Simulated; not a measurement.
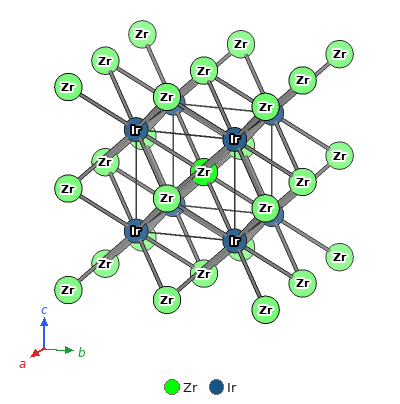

Drawn in the ball-and-stick manner and seen slightly off an axis. The conventional unit cell is drawn as a box. Periodic images bonded to atoms of the box are shown as well, in fainter colours.

Cell constants: a = 3.271 Å, b = 3.271 Å, c = 3.271 Å, α = 90.00°, β = 90.00°, γ = 90.00°.

Contacts drawn as bonds: Ir–Zr up to 3.17 Å (cut-off distances).

Determine the stoichiometry.

ZrIr. The cell holds 1 Zr, 1 Ir, counting shared atoms by their share.

To which structure type does it belong?

Caesium chloride (CsCl, B2) type.

How many neighbours does Ir have, and of what kind?

Eight Zr in a cubic arrangement at about 2.8 Å. Some metal-metal contacts may not be counted.

What extended units do the bonds make?

The bonds build a three-dimensional framework.

It goes back to a structure based on an entry of the Crystallography Open Database. The cell was then strained or its atoms displaced on purpose. A calculation with the program used it as input.

At this level of theory the cell isn't at rest (compressed, at 6 GPa), so its distances can differ from those at equilibrium, the more so the softer the solid.

Run time: the PBE single point behind this (2 atoms in its input) took 3 s (wall time) on one thread of Arm Neoverse V2. Command: `dft run input.yaml --threads 1 --pin off --max-ram 2560MiB --backend cpu --events-out ev --progress --plain --runs-dir out`. The host was shared, so the time is rough. The program was a development build.
